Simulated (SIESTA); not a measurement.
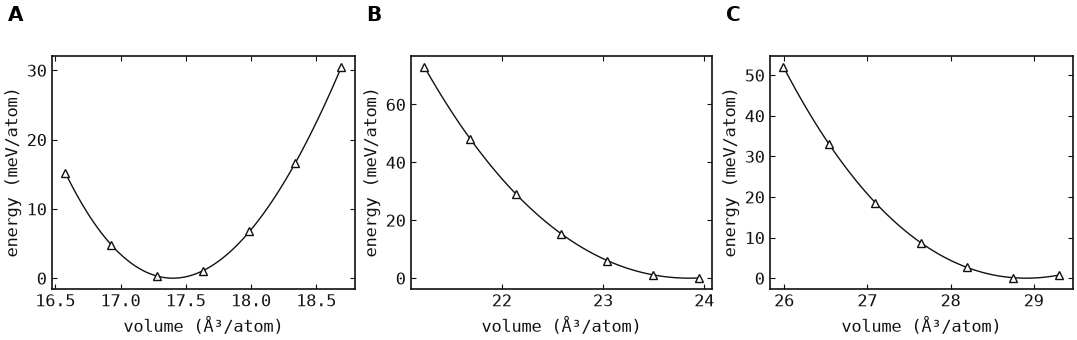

Each panel shows the energy against volume for one of these solids: GaAs, F-43m (No. 216); Sn, I4_1/amd (No. 141); Ti, P6_3/mmc (No. 194).

Computed with SIESTA 5.4.2: DFT in numerical atomic orbitals with pseudopotentials, no spin polarisation; energies at scaled volumes of the given cell, shape and fractions fixed, counted from the fit's minimum, third-order Birch-Murnaghan fit. Level: PBE.

Question: Which panel belongs to which solid?

Answer: A is Ti (energy from 0.25 meV/atom to 30.52 meV/atom, V0 17.4 Å³/atom, B0 115 GPa); B is GaAs (energy from 0.08 meV/atom to 73.02 meV/atom, V0 23.85 Å³/atom, B0 66.4 GPa); C is Sn (energy from 0.10 meV/atom to 52.08 meV/atom, V0 28.91 Å³/atom, B0 46.5 GPa).

For GaAs, limits of the calculation: the fit and the printed pressures may not fully agree, or the minimum may lie near the end of the range; mulliken charges mean little with such far-reaching orbitals.

For Sn, limits of the calculation: mulliken charges mean little with such far-reaching orbitals; the atomic fractions, and in a volume scan the shape, are frozen while scaling, which makes layered, chain and framework solids too stiff.

For Ti, limits of the calculation: mulliken charges mean little with such far-reaching orbitals; the atomic fractions, and in a volume scan the shape, are frozen while scaling, which makes layered, chain and framework solids too stiff.

Cost: 3 timed runs behind this (PBE equation of state; inputs of 2 atoms) took 16 to 35 min of wall time each, on one thread of Arm Neoverse V2 or Intel Xeon at 2.5 GHz (Skylake/Cascade Lake). The hosts were shared, so the times are rough.
